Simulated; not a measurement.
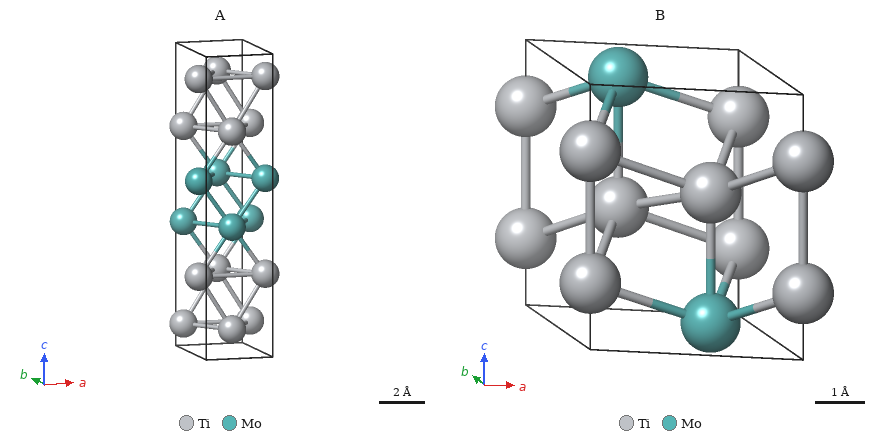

Two structures of Ti2Mo, each relaxed to rest (conventional cells in solid outline, small ones repeated, not to one scale). Method: DFT PBE, scalar-relativistic, plane waves, PAW, without spin polarisation.

### Characterise the two forms.

A: 12 atoms a cell on a base-centred orthorhombic lattice, Cmme. B: 6 atoms a cell on a primitive hexagonal lattice, P-3m1.

### Which has the lower energy, and by how much?

B is lower, by 56 meV/atom at this level of theory (energies at zero smearing). Volumes: A 16.7, B 16.3 Å³/atom.

Run times: of two timed runs behind this (PBE cell relaxation), the shorter took 68 s of wall time and the longer 91 s, on 2 threads of Intel Xeon 6975P-C (Granite Rapids). Shared hosts; development build.
